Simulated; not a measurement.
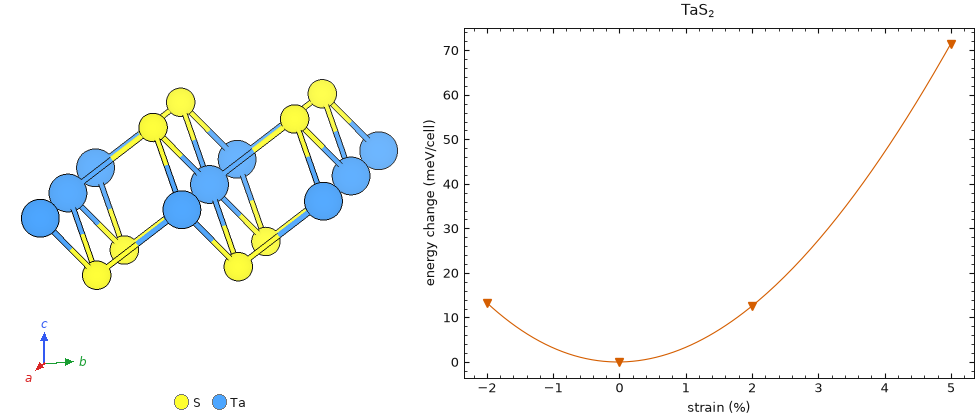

Caption: Energy change against strain for TaS₂ (a slab or sheet, periodic in two directions). The slab (repeated in the plane, vacuum cut away) is drawn beside the plot.

The energy rises on both sides of the starting structure, which is therefore the lowest of these points. The energy change is 13.31 meV/cell at strain −2 % and 71.50 meV/cell at 5 %; the lowest computed point is at strain 0 % (0.00 meV/cell), and no other minimum shows.

How it was computed, with an electronic-structure code: a free-standing sheet under strain in its plane, atoms relaxed at each strain, energy counts from the given unstrained cell, the sheet is isolated along c, plane waves with PAW datasets, Γ-centred k mesh. Level: PBE with D3(BJ), no spin polarisation.

```tsv
setting	value
wave cutoff	420 eV
k mesh	15×15×1
occupations	Gaussian
smearing width	0.1 eV
boundary	isolated
strain kind	along x
```

Starting cell:
```yaml
crystal:
  lattice:
    - [3.34350, 0.00000, 0.00000]
    - [-1.67180, 2.89560, 0.00000]
    - [0.00000, 0.00000, 32.18030]
  atoms:
    - { symbol: S, position: [0.66667, 0.33333, 0.45207] }
    - { symbol: Ta, position: [0.00000, 0.00000, 0.50000] }
    - { symbol: S, position: [0.33333, 0.66667, 0.54793] }
```

Keep in mind: no spin polarisation, a magnetic state may lie lower.

Input of one of the runs behind the figure:
```
crystal:
  lattice:
    - [3.410404597, 0.0, 0.0]
    - [-1.7052022985, 2.895585312, 0.0]
    - [0.0, 0.0, 32.1803051422]
  atoms:
    - { symbol: S, position: [0.6666666667, 0.3333333333, 0.4520651206] }
    - { symbol: Ta, position: [0.0, 0.0, 0.5] }
    - { symbol: S, position: [0.3333333333, 0.6666666667, 0.5479348794] }
  periodic: [true, true, false]
basis:
  ecutwfc: 420
kpoints:
  mp_grid: { grid: [15, 15, 1] }
  band_path:
    path:
      - [0, 0, 0]
      - [0.5, 0, 0]
      - [0.333333333333, 0.333333333333, 0]
      - [0, 0, 0]
    npoints: 8
hamiltonian:
  xc: pbe
  dispersion: d3bj
scf:
  occupations: { method: gaussian, width: 0.1 }
output:
  forces: true
  stress: true
  eigenvalues: true
relax:
  adjacent_minimum: "off"
  f_tol: 0.01
  max_steps: 40
```

Wall-clock times with 3 atoms in the input: PBE+D3(BJ) cell relaxation, 37 s; PBE+D3(BJ) relaxation (3 runs), 71 to 99 s each. They ran on one thread (processor not recorded). This isn't a like-for-like benchmark. The program was a development build.
